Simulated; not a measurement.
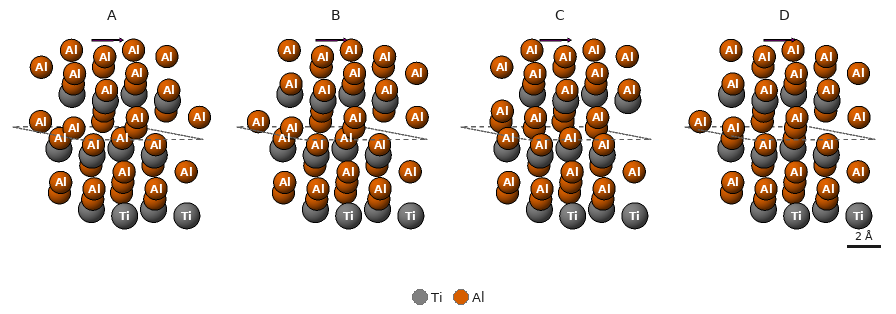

A scan of solid TiAl$_{3}$ (I4/mmm): the crystal above a cut along the (0 1 1) plane of the conventional cell (between a plane of Al below and one of Al above, 0.87 Å apart) is slid rigidly by fractions of an in-plane lattice vector 3.82 Å long (a generalised stacking fault). One cut stands in each cell, which starts 10.5 Å high; nothing is relaxed, and the dashed outline marks the cut, the arrow on top the direction of slip. The picture is a spheres-only view of the layers on both sides of the cut, seen from the side, nearly along the cut plane.

Theory: DFT PBEsol, scalar-relativistic, plane waves, PAW. Set-up: plane-wave cutoff 420 eV; k-point mesh 10 × 13 × 5; occupations gaussian; smearing width 0.15 eV; no spin polarisation. Energies (free energies at the smearing named) are counted from the relaxed crystal.

### Rank the frames from lowest to highest energy.

Lowest first: D (the slip 0.00, 0 mJ/m²), B (the slip 0.10, 527 mJ/m²), A (the slip 0.20, 2122 mJ/m²), C (the slip 0.40, 6986 mJ/m²). Over the whole scan: the curve starts and ends at zero, since a full lattice vector restores the crystal. Its highest computed point is 6986 mJ/m² at slip 0.40 and 0.60. The points are too sparse to place its extrema closely. Relaxation across the fault would lower the values.

Run times: 4 of the runs behind this (PBEsol single point; inputs of 12 atoms) took 29 to 67 s of wall time each, on 2 threads of AMD EPYC 9R45 (Zen 5). Launch command: `dft run input.yaml --threads 2 --pin off --max-ram 5120MiB --backend cpu --events-out ev --progress --plain --runs-dir out`. The hosts were shared, so the times are rough. The program was a development build.
